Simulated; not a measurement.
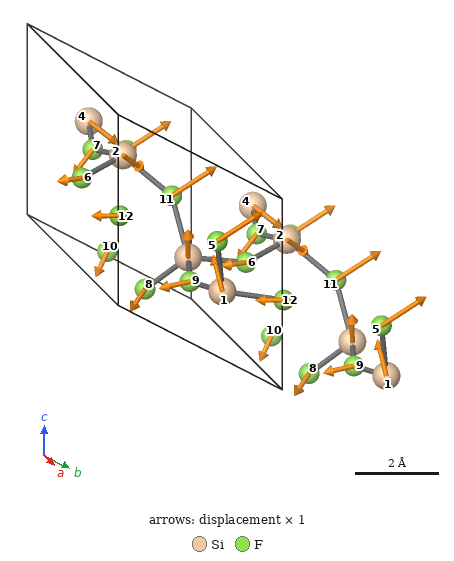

This is a relaxation of crystalline SiF2 (a generated structure, set up in Ama2) (coarse preliminary run). The starting structure is drawn; orange arrows show the displacements (the part carried along by the change of the cell is left out), at their true length.

A ball-and-stick model of the cell of the calculation, repeated 1 × 2 × 1 with one cell outlined, seen slightly off an axis.

Case: O → F on all its sites, cell and atoms relaxed.

The calculation used DFT LDA, scalar-relativistic, plane waves, PAW.

Input
```yaml
crystal:
  lattice:
    - [7.8771007485, 0.0, 0.0]
    - [0.0, 4.181739876, 2.365896461]
    - [0.0, -4.181739876, 2.365896461]
  atoms:
    - { symbol: Si, position: [0.937356188, 0.6690029844, 0.339959951] }
    - { symbol: Si, position: [0.437356188, 0.339959951, 0.6690029844] }
    - { symbol: Si, position: [0.562643812, 0.6690029844, 0.339959951] }
    - { symbol: Si, position: [0.062643812, 0.339959951, 0.6690029844] }
    - { symbol: F, position: [0.0, 0.6037126045, 0.6037126045] }
    - { symbol: F, position: [0.5430866212, 0.0320745828, 0.4643074862] }
    - { symbol: F, position: [0.25, 0.2607978245, 0.5750919478] }
    - { symbol: F, position: [0.4569133788, 0.4643074862, 0.0320745828] }
    - { symbol: F, position: [0.75, 0.5750919478, 0.2607978245] }
    - { symbol: F, position: [0.0430866212, 0.4643074862, 0.0320745828] }
    - { symbol: F, position: [0.5, 0.6037126045, 0.6037126045] }
    - { symbol: F, position: [0.9569133788, 0.0320745828, 0.4643074862] }
basis:
  ecutwfc: 420
kpoints:
  mp_grid: { grid: [4, 6, 6] }
hamiltonian:
  xc: lda
scf:
  occupations: { method: gaussian, width: 0.1 }
output:
  forces: true
  stress: true
  eigenvalues: true
relax:
  adjacent_minimum: "off"
  f_tol: 0.05
  max_steps: 60
  cell: { stress_tol: 0.5 }
```

Run as
```bash
dft run input.yaml --threads 2 --pin off --max-ram 5120MiB --backend cpu --events-out ev --progress --plain --runs-dir out
```

### Which element moves most?

Fluorine: up to 1.31 Å, against 0.93 Å for silicon.

### Describe the change and its energy.

The largest moves relative to the cell, 1.31 Å, are those of F5 and F11. F11 goes along [0 1 1]. By element the largest moves are F 1.31 Å, Si 0.93 Å. The volume changes by +12.9 %, with a 7.877 → 8.043 Å (+2.1 %), b = c 4.805 → 5.112 Å (+6.4 %), α 121.0° → 123.2°. Near-neighbour distances that change, for instance: Si1–F10 1.533 → 3.004 Å, Si1–Si4 2.935 → 4.326 Å, Si1–Si3 2.952 → 2.244 Å, Si1–Si4 (another image) 2.924 → 2.257 Å. New near contacts form, among them: Si1–Si3 (2.95 → 2.24 Å), Si2–Si4 (2.95 → 2.24 Å). Near contacts open, among them: Si1–F10 (1.53 → 3.00 Å), Si2–F6 (1.53 → 3.00 Å), Si3–F8 (1.53 → 3.00 Å), Si4–F12 (1.53 → 3.00 Å). Bond angles that change, for instance: Si1–F9–Si3 148.7° → 72.4°, Si1–F5–Si4 144.4° → 74.5°, F9–Si3–F11 110.8° → 169.2°. The space group stays Ama2 (No. 40). After 23 accepted moves (26 points after the start) the energy has fallen by 34.809 eV per cell of the calculation. The largest force component goes from 5 to 0.033 eV/Å. The pressure goes from 76.55 to 0.12 GPa. The line search rejected the trial step at point 14 of the run, counted from 0. At 2 points the geometry stayed and the basis and grid were re-selected for the new cell (energy shift of 0.103 eV per cell of the calculation at most each time). The run took 3.1 min on 2 threads of Intel(R) Xeon(R) 6975P-C (Granite Rapids), with other jobs on the host, peak memory 0.57 GiB.
